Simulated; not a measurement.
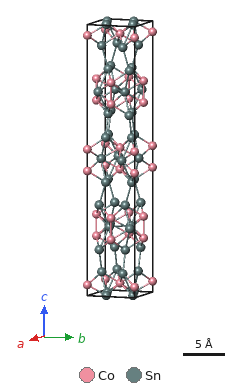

Starting structure of a crystal of CoSn$_{3}$ (built on the database_142 type). Style: ball-and-stick. Shown: the conventional cell (2 times the calculation's cell), slightly off an axis. Lengths and directions refer to the drawn axes.

Case: structure listed in a database for this formula (I4_1/acd, No. 142).

The calculation used an electronic-structure code, DFT PBE, scalar-relativistic, plane waves, PAW.

Input file:
```yaml
crystal:
  lattice:
    - [-3.150568, 3.150568, 17.048108]
    - [3.150568, -3.150568, 17.048108]
    - [3.150568, 3.150568, -17.048108]
  atoms:
    - { symbol: Co, position: [0.460151, 0.460151, 0.0] }
    - { symbol: Co, position: [0.789849, 0.289849, 0.5] }
    - { symbol: Co, position: [0.039849, 0.039849, 0.0] }
    - { symbol: Co, position: [0.210151, 0.710151, 0.5] }
    - { symbol: Co, position: [0.289849, 0.789849, 0.5] }
    - { symbol: Co, position: [0.960151, 0.960151, 0.0] }
    - { symbol: Co, position: [0.710151, 0.210151, 0.5] }
    - { symbol: Co, position: [0.539849, 0.539849, 0.0] }
    - { symbol: Sn, position: [0.4145865, 0.4145865, 0.329173] }
    - { symbol: Sn, position: [0.0854135, 0.0854135, 0.670827] }
    - { symbol: Sn, position: [0.8354135, 0.6645865, 0.5] }
    - { symbol: Sn, position: [0.1645865, 0.3354135, 0.5] }
    - { symbol: Sn, position: [0.3354135, 0.8354135, 0.170827] }
    - { symbol: Sn, position: [0.6645865, 0.1645865, 0.829173] }
    - { symbol: Sn, position: [0.9145865, 0.5854135, 0.0] }
    - { symbol: Sn, position: [0.5854135, 0.9145865, 0.0] }
    - { symbol: Sn, position: [0.985181, 0.347563, 0.998035] }
    - { symbol: Sn, position: [0.349528, 0.987146, 0.001965] }
    - { symbol: Sn, position: [0.264819, 0.762854, 0.862382] }
    - { symbol: Sn, position: [0.900472, 0.402437, 0.137618] }
    - { symbol: Sn, position: [0.152437, 0.514819, 0.001965] }
    - { symbol: Sn, position: [0.512854, 0.150472, 0.998035] }
    - { symbol: Sn, position: [0.737146, 0.235181, 0.137618] }
    - { symbol: Sn, position: [0.097563, 0.599528, 0.862382] }
    - { symbol: Sn, position: [0.764819, 0.902437, 0.501965] }
    - { symbol: Sn, position: [0.400472, 0.262854, 0.498035] }
    - { symbol: Sn, position: [0.485181, 0.487146, 0.637618] }
    - { symbol: Sn, position: [0.849528, 0.847563, 0.362382] }
    - { symbol: Sn, position: [0.597563, 0.735181, 0.498035] }
    - { symbol: Sn, position: [0.237146, 0.099528, 0.501965] }
    - { symbol: Sn, position: [0.012854, 0.014819, 0.362382] }
    - { symbol: Sn, position: [0.652437, 0.650472, 0.637618] }
basis:
  ecutwfc: 420
kpoints:
  mp_grid: { grid: [8, 8, 8] }
hamiltonian:
  xc: pbe
scf:
  occupations: { method: gaussian, width: 0.1 }
output:
  forces: true
  stress: true
  eigenvalues: true
relax:
  adjacent_minimum: "off"
  f_tol: 0.01
  max_steps: 80
  cell: { stress_tol: 0.05 }
```

Launched with:
```bash
dft run input.yaml --threads 8 --pin off --max-ram 20480MiB --backend cpu --events-out ev --progress --plain --runs-dir out
```

> Predict the outcome.

Over 3 accepted moves (5 points after the start) the energy falls by 14.1 meV per cell of the calculation. Largest force component: 0.047 eV/Å at the start, 0.0012 eV/Å at the end. The pressure goes from 0.18 to 0.00 GPa. The line search rejected the trial step at point 1 of the run, counted from 0. The SCF was repeated once at an unchanged geometry on a basis and grid sized afresh for the cell, which shifted the energy by 1.4 meV per cell of the calculation at most. The largest moves relative to the cell, 0.028 Å, are those of 16 atoms (Sn17, Sn18, Sn19, Sn20 and others). Sn22 goes roughly along [−1 2 0]. By element the largest moves are Sn 0.028 Å, Co 0.005 Å. The drawn cell changes as follows: a = b 6.301 → 6.308 Å (+0.1 %), c 34.096 → 34.191 Å (+0.3 %); the volume changes by +0.5 %. Some distances before and after: Sn11–Sn12 2.933 → 2.912 Å, Sn17–Sn20 3.019 → 3.029 Å, Co1–Sn23 2.740 → 2.732 Å, Co1–Sn11 2.718 → 2.723 Å. The space group stays I4_1/acd (No. 142). Cost: 15 min on 8 threads of Arm Neoverse V1, with other jobs on the host, peak memory 12 GiB.
